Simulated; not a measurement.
# CaC₂: what the fields show

```
Ca C
1.0
     3.69444    0.00000    0.00000
     0.00000    3.69444    0.00000
     0.00000    0.00000    6.44273
Ca C
2 4
Cartesian
  0.0000 0.0000 0.0000
  1.8472 1.8472 3.2214
  0.0000 0.0000 3.8522
  1.8472 1.8472 0.6308
  0.0000 0.0000 2.5906
  1.8472 1.8472 5.8119
```

Space group I4/mmm; a cell that goes back to a database of computed crystals (as listed there, or changed since), not necessarily the ambient phase; not relaxed (largest force 0.9 eV/Å); computed pressure about 4 GPa in this cell.

All numbers below come from DFT r2SCAN, scalar-relativistic, plane waves, PAW.

Core electrons are frozen (PAW), and the valence fields are smoothed inside the atomic spheres.

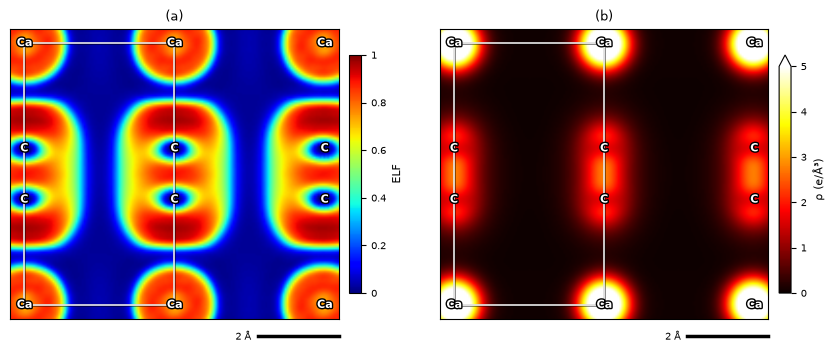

Figure 1. (a) ELF; (b) valence pseudo-density on the (100) plane of the conventional cell.

What does the map show?

The section cuts through Ca and C sites.
C–C (1.26 Å): the density is about 2.8 e/Å³ at the midpoint; the ELF peaks at about 0.90 between the atoms.
Ca–C (2.59 Å): ρ is about 0.22 e/Å³ halfway; the ELF peaks at about 0.95 in the valence shell of C, 0.7 Å from its nucleus, and is about 0.20 at the midpoint; no localised pair shows between them.
Between the atoms the lowest density in this plane is 0.03 e/Å³.
The features right at Ca lie inside the PAW spheres, where the map follows smoothed inner orbitals and isn't to be read closely.

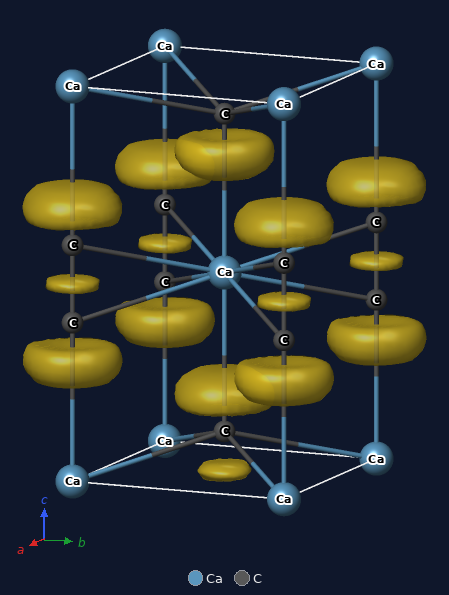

Figure 2. Isosurface of the electron localisation function at 0.85 (yellow), seen slightly off an axis. Only the valence region is drawn (cores and ρ < 0.01 e/Å³ removed). Sticks mark near contacts.

Describe the localisation domains.

At this value the surface marks out two regions between bonded C–C atoms (shared pairs) and four lobes of the valence shell of C pointing towards Ca, counted in one cell of 6 atoms. Any copies at cell faces, edges or corners count once.

Metal or insulator at this level of theory?

It is gapped, with a Kohn–Sham gap of 1.1 eV at the computed k-points (the band edges may lie off the mesh, which would make the gap smaller).

Timing: the r2SCAN single point behind this (3 atoms in its input) took 17 s (wall time) on one thread of Arm Neoverse V1, with a peak memory of 0.51 GiB. Command: `dft run input.yaml --threads 1 --pin off --max-ram 2048MiB --backend cpu --events-out ev --progress --plain --runs-dir out`. The host was shared, so the time is rough. The program was a development build.
